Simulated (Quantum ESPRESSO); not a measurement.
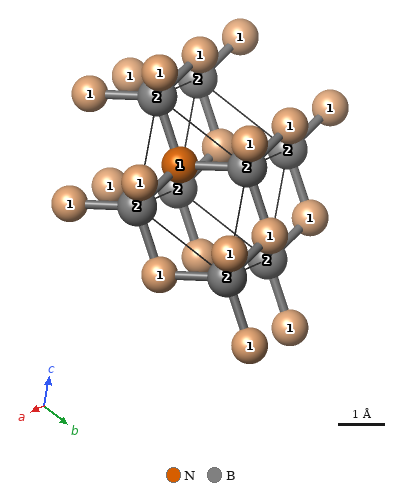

*The starting structure (ball-and-stick view of the reduced cell, seen slightly off an axis; neighbours outside the cell are drawn fainter; atoms are numbered from 1 in the order of the input). An atom can appear more than once, as a periodic image.*

**Geometry relaxation, with input and output: BN**

BN (I-4m2, 2 atoms in the cell), computed with Kohn-Sham DFT of a periodic cell, PBEsol, SSSP 1.3 efficiency PBE, no spin polarisation (Quantum ESPRESSO 7.5).

The structure derives from a Materials Project entry.

### Input
```
&CONTROL
  calculation = 'relax'
  prefix = 'pwscf'
  outdir = './tmp'
  pseudo_dir = './pseudo'
  tprnfor = .true.
  tstress = .true.
  disk_io = 'low'
  nstep = 40
  forc_conv_thr = 0.0004
  etot_conv_thr = 1d-05
/
&SYSTEM
  ibrav = 0
  nat = 2
  ntyp = 2
  ecutwfc = 60
  ecutrho = 480
  nbnd = 9
  input_dft = 'pbesol'
  occupations = 'smearing'
  smearing = 'fd'
  degauss = 0.00367493
/
&ELECTRONS
  conv_thr = 4d-10
  electron_maxstep = 120
  mixing_beta = 0.5
/
&IONS
  ion_dynamics = 'bfgs'
/
ATOMIC_SPECIES
N     14.0070 N.pbe-n-radius_5.UPF
B     10.8100 b_pbe_v1.4.uspp.F.UPF
CELL_PARAMETERS angstrom
   0.0000000000    1.8130010000    1.8130010000
   1.8492610200    0.0000000000    1.8130010000
   1.8492610200    1.8130010000    0.0000000000
ATOMIC_POSITIONS crystal
N      0.2500000000    0.2500000000    0.2500000000
B      0.0000000000    0.0000000000    0.0000000000
K_POINTS automatic
13 13 13 0 0 0
```

Run on 1 thread of Arm Neoverse V2, 24 GiB of memory available, shared host.

Launch command:
```bash
OMP_NUM_THREADS=1 pw.x -in pw.in > pw.out
```

### Log
```
This program is part of the open-source Quantum ESPRESSO suite
     for quantum simulation of materials; please cite
         "P. Giannozzi et al., J. Phys.:Condens. Matter 21 395502 (2009);
         "P. Giannozzi et al., J. Phys.:Condens. Matter 29 465901 (2017);
         "P. Giannozzi et al., J. Chem. Phys. 152 154105 (2020);
          URL
     in publications or presentations arising from this work. More details at

     IMPORTANT: XC functional enforced from input :
     Exchange-correlation= PBESOL
                           (   1   4  10   8   0   0   0)
     Any further DFT definition will be discarded
     Please, verify this is what you really want

     Message from routine setup:
     using ibrav=0 with symmetry is DISCOURAGED, use correct ibrav instead

     G-vector sticks info
     --------------------
     sticks:   dense  smooth     PW     G-vecs:    dense   smooth      PW
     Sum         781     387    123                14549     5077     949

     Using Slab Decomposition

     bravais-lattice index     =            0
     lattice parameter (alat)  =       4.8452  a.u.
     unit-cell volume          =      82.0391 (a.u.)^3
     number of atoms/cell      =            2
     number of atomic types    =            2
     number of electrons       =         8.00
     number of Kohn-Sham states=            9
     kinetic-energy cutoff     =      60.0000  Ry
     charge density cutoff     =     480.0000  Ry
     scf convergence threshold =      4.0E-10
     mixing beta               =       0.5000
     number of iterations used =            8  plain     mixing
     energy convergence thresh.=      1.0E-05
     force convergence thresh. =      4.0E-04
     Exchange-correlation= PBESOL
                           (   1   4  10   8   0   0   0)
     nstep                     =           40

     celldm(1)=   4.845202  celldm(2)=   0.000000  celldm(3)=   0.000000
     celldm(4)=   0.000000  celldm(5)=   0.000000  celldm(6)=   0.000000

     crystal axes: (cart. coord. in units of alat)
               a(1) = (   0.000000   0.707107   0.707107 )
               a(2) = (   0.721249   0.000000   0.707107 )
               a(3) = (   0.721249   0.707107   0.000000 )

     reciprocal axes: (cart. coord. in units 2 pi/alat)
               b(1) = ( -0.693242  0.707107  0.707107 )
               b(2) = (  0.693242 -0.707107  0.707107 )
               b(3) = (  0.693242  0.707107 -0.707107 )

     PseudoPot. # 1 for N  read from file:
     N.pbe-n-radius_5.UPF
     Pseudo is Ultrasoft + core correction, Zval =  5.0
     Generated using "atomic" code by A. Dal Corso  v.5.1
     Using radial grid of 1085 points,  4 beta functions with:
                l(1) =   0
                l(2) =   0
                l(3) =   1
                l(4) =   1
     Q(r) pseudized with 0 coefficients

     PseudoPot. # 2 for B  read from file:
     b_pbe_v1.4.uspp.F.UPF
     Pseudo is Ultrasoft + core correction, Zval =  3.0
     Generated by new atomic code, or converted to UPF format
     Using radial grid of  781 points,  4 beta functions with:
                l(1) =   0
                l(2) =   0
                l(3) =   1
                l(4) =   1
     Q(r) pseudized with  8 coefficients,  rinner =    1.100   1.100   1.100

     atomic species   valence    mass     pseudopotential
     N                 5.00    14.00700     N ( 1.00)
     B                 3.00    10.81000     B ( 1.00)

      8 Sym. Ops. (no inversion) found

   Cartesian axes

     site n.     atom                  positions (alat units)
         1        N      tau(   1) = (   0.3606245   0.3535534   0.3535534  )
         2        B      tau(   2) = (   0.0000000   0.0000000   0.0000000  )

     number of k points=   196  Fermi-Dirac smearing, width (Ry)=  0.0037

     Number of k-points >= 100: set verbosity='high' to print them.

     Dense  grid:    14549 G-vectors     FFT dimensions: (  36,  36,  36)

     Smooth grid:     5077 G-vectors     FFT dimensions: (  24,  25,  25)

     Initial potential from superposition of free atoms

     starting charge       7.9997, renormalised to       8.0000
     Starting wfcs are    8 randomized atomic wfcs +    1 random wfcs

     Self-consistent Calculation

     iteration #  1     ecut=    60.00 Ry     beta= 0.50
     Davidson diagonalization with overlap
     ethr =  1.00E-02,  avg # of iterations =  5.4

     total energy              =     -26.64619457 Ry
     estimated scf accuracy    <       0.18123620 Ry

     iteration #  2     ecut=    60.00 Ry     beta= 0.50
     Davidson diagonalization with overlap
     ethr =  2.27E-03,  avg # of iterations =  1.1

     total energy              =     -26.67753183 Ry
     estimated scf accuracy    <       0.01975716 Ry

     iteration #  3     ecut=    60.00 Ry     beta= 0.50
     Davidson diagonalization with overlap
     ethr =  2.47E-04,  avg # of iterations =  1.5

     total energy              =     -26.67973672 Ry
     estimated scf accuracy    <       0.00275464 Ry

     iteration #  4     ecut=    60.00 Ry     beta= 0.50
     Davidson diagonalization with overlap
     ethr =  3.44E-05,  avg # of iterations =  2.1

     total energy              =     -26.68001649 Ry
     estimated scf accuracy    <       0.00004221 Ry

     iteration #  5     ecut=    60.00 Ry     beta= 0.50
     Davidson diagonalization with overlap
     ethr =  5.28E-07,  avg # of iterations =  3.9

     total energy              =     -26.68004059 Ry
     estimated scf accuracy    <       0.00000694 Ry

     iteration #  6     ecut=    60.00 Ry     beta= 0.50
     Davidson diagonalization with overlap
     ethr =  8.67E-08,  avg # of iterations =  1.3

     total energy              =     -26.68004218 Ry
     estimated scf accuracy    <       0.00000003 Ry

     iteration #  7     ecut=    60.00 Ry     beta= 0.50
     Davidson diagonalization with overlap
     ethr =  4.29E-10,  avg # of iterations =  3.9

     total energy              =     -26.68004224 Ry
     estimated scf accuracy    <       0.00000004 Ry

     iteration #  8     ecut=    60.00 Ry     beta= 0.50
     Davidson diagonalization with overlap
     ethr =  4.29E-10,  avg # of iterations =  1.0

     End of self-consistent calculation

     Number of k-points >= 100: set verbosity='high' to print the bands.

     the Fermi energy is    12.6381 ev

!    total energy              =     -26.68004224 Ry
     estimated scf accuracy    <          2.5E-10 Ry
     smearing contrib. (-TS)   =       0.00000000 Ry
     internal energy E=F+TS    =     -26.68004224 Ry

     The total energy is F=E-TS. E is the sum of the following terms:
     one-electron contribution =       4.28263941 Ry
     hartree contribution      =       3.59611802 Ry
     xc contribution           =      -8.46932533 Ry
     ewald contribution        =     -26.08947435 Ry

     convergence has been achieved in   8 iterations

     Forces acting on atoms (cartesian axes, Ry/au):

     atom    1 type  1   force =     0.00000000    0.00000000    0.00000000
     atom    2 type  2   force =     0.00000000    0.00000000    0.00000000

     Total force =     0.000000     Total SCF correction =     0.000000

     Computing stress (Cartesian axis) and pressure

          total   stress  (Ry/bohr**3)                   (kbar)     P=     -138.97
  -0.00149044   0.00000000   0.00000000         -219.25        0.00        0.00
   0.00000000  -0.00067178  -0.00000000            0.00      -98.82       -0.00
   0.00000000  -0.00000000  -0.00067178            0.00       -0.00      -98.82

     BFGS Geometry Optimization
     Energy error            =      0.0E+00 Ry
     Gradient error          =      0.0E+00 Ry/Bohr

     bfgs converged in   1 scf cycles and   0 bfgs steps
     (criteria: energy <  1.0E-05 Ry, force <  4.0E-04 Ry/Bohr)

     End of BFGS Geometry Optimization

     Final energy             =     -26.6800422428 Ry
Begin final coordinates

ATOMIC_POSITIONS (crystal)
N                0.2500000000        0.2500000000        0.2500000000
B                0.0000000000        0.0000000000        0.0000000000
End final coordinates

=------------------------------------------------------------------------------=
   JOB DONE.
=------------------------------------------------------------------------------=
```

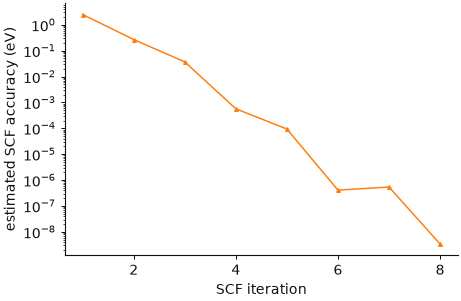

*Convergence of the self-consistent field: estimated SCF accuracy against the iteration.*

The field takes 8 iterations in all.

### Summary

```json
{"quantity": "outcome", "value": "converged"}
{"quantity": "space group (tolerance 0.01 Å)", "value": "I-4m2 (119)"}
{"quantity": "electrons treated", "value": "8"}
{"quantity": "free energy", "value": "−363.0005 eV"}
{"quantity": "Fermi energy", "value": "12.638 eV"}
{"quantity": "gap on the k-point mesh", "value": "4.13 eV"}
{"quantity": "pressure", "value": "−13.90 GPa"}
{"quantity": "final volume", "value": "12.16 Å³"}
{"quantity": "largest force (length of the vector)", "value": "under 0.001 eV/Å"}
{"quantity": "wall time", "value": "11 s"}
{"quantity": "peak memory", "value": "0.05 GiB"}
```

Further notes kept with the run: potentials made for another functional. Points of doubt noted for this run: potentials made for another functional.
